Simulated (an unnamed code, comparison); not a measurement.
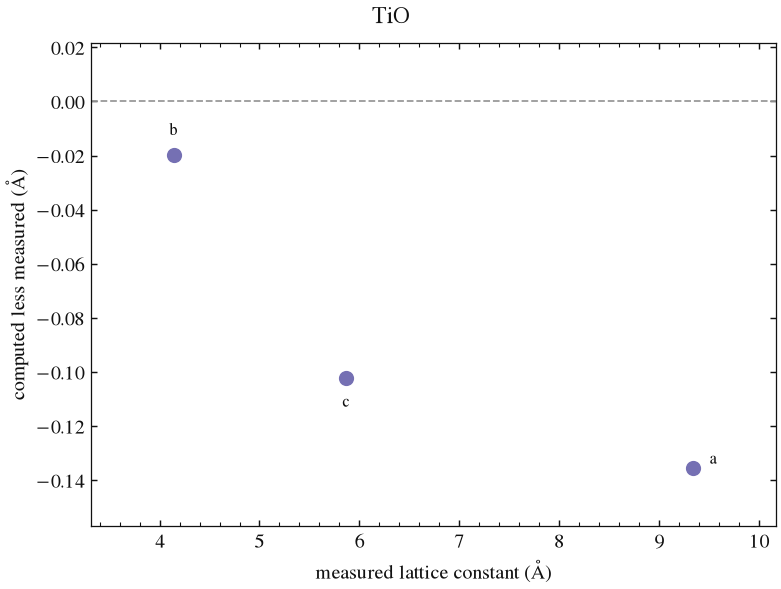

Method: density functional and related methods for the ideal system with static nuclei, beside a published experiment (unnamed code).

method PBEsol; wave cutoff 420 eV; k mesh 10x10x6.

Comparison of calculated and measured values of the lattice constant for TiO, space group C2/m (No. 12). The deviations are plotted against the measured values.

The measurement: X-ray powder diffraction, Rietveld-like full-profile analysis; powder.

The mean deviation, computed less measured, is −0.086 Å and the mean absolute deviation 0.086 Å; every computed value is too low. The largest miss is that of a: 9.207 computed against 9.342 Å measured. The values, computed (measured): c 5.760 (5.862); b 4.123 (4.143); a 9.207 (9.342).

Note: measured value quoted from an earlier experiment; about the measurement of c: vacancy-ordered Ti5O5 cell (vacancies on both sublattices), O/Ti 0.99; XRD details in earlier paper; same cell edge; a of the paper's A12/m1 setting is c in C2/m, measured on a nearly stoichiometric sample against a static cell; about the measurement of b: vacancy-ordered Ti5O5 cell (vacancies on both sublattices), O/Ti 0.99; XRD details in earlier paper; same cell edge; the unique axis b is common to both settings; about the measurement of a: vacancy-ordered Ti5O5 cell (vacancies on both sublattices), O/Ti 0.99; XRD details in earlier paper; same cell edge; c of the paper's A12/m1 setting is a in C2/m.

Time and hardware: 7 of the runs behind this (unnamed code; inputs of 10 atoms) needed 2.5 s to 1.9 min of wall time each (median 75 s), on 4 threads of Intel Xeon 6975P-C (Granite Rapids). For example: PBE single point, 2.5 s; PBE cell relaxation (2 runs), 22 to 45 s each; PBEsol cell relaxation, 85 s; PBE+D3(BJ) cell relaxation, 89 s. The times give a sense of scale, and aren't a controlled comparison. The hosts were shared, so the times are rough. The unnamed code was a development build.
